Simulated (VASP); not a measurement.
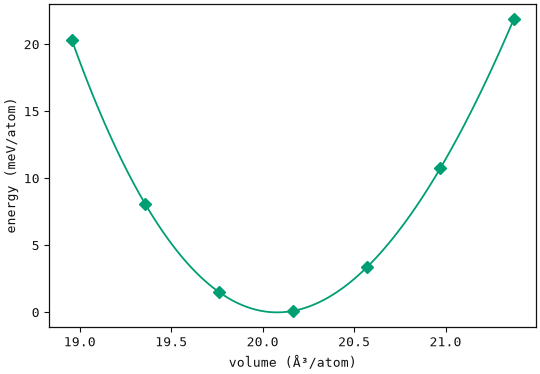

Plotted: energy against volume for Si, space group Fd-3m (No. 227).

Cell as given: a = 3.849 Å, b = 3.849 Å, c = 3.849 Å, α = 60.00°, β = 60.00°, γ = 60.00°; 2 atoms.

Method: plane-wave DFT, no spin polarisation; energies at scaled volumes of the given cell, shape and fractions fixed, counted from the fit's minimum, third-order Birch-Murnaghan fit (VASP 6.6.1). Level: PBEsol.

```json
{"setting": "k mesh", "value": "8×8×8"}
{"setting": "occupations", "value": "Fermi–Dirac"}
{"setting": "smearing width", "value": "0.05 eV"}
{"setting": "potentials", "value": "VASP PAW PBE potentials, recommended"}
{"setting": "wave cutoff", "value": "520 eV"}
```

Tabulate the plotted points.

```json
{"volume (Å³/atom)": "18.95", "energy (meV/atom)": "20.36"}
{"volume (Å³/atom)": "19.36", "energy (meV/atom)": "8.06"}
{"volume (Å³/atom)": "19.76", "energy (meV/atom)": "1.51"}
{"volume (Å³/atom)": "20.16", "energy (meV/atom)": "0.11"}
{"volume (Å³/atom)": "20.57", "energy (meV/atom)": "3.35"}
{"volume (Å³/atom)": "20.97", "energy (meV/atom)": "10.76"}
{"volume (Å³/atom)": "21.37", "energy (meV/atom)": "21.93"}
```

Wall times with 2 atoms in the input: PBEsol equation of state (7 runs), 16 s to 2.2 min each; PBEsol single point, 23 s. They ran on one MPI rank of Intel Xeon Platinum 8375C (Ice Lake). Launch command: `mpirun -np 1 vasp_std > vasp.out`. This isn't a like-for-like benchmark. The hosts were shared with other jobs, which can slow a run.
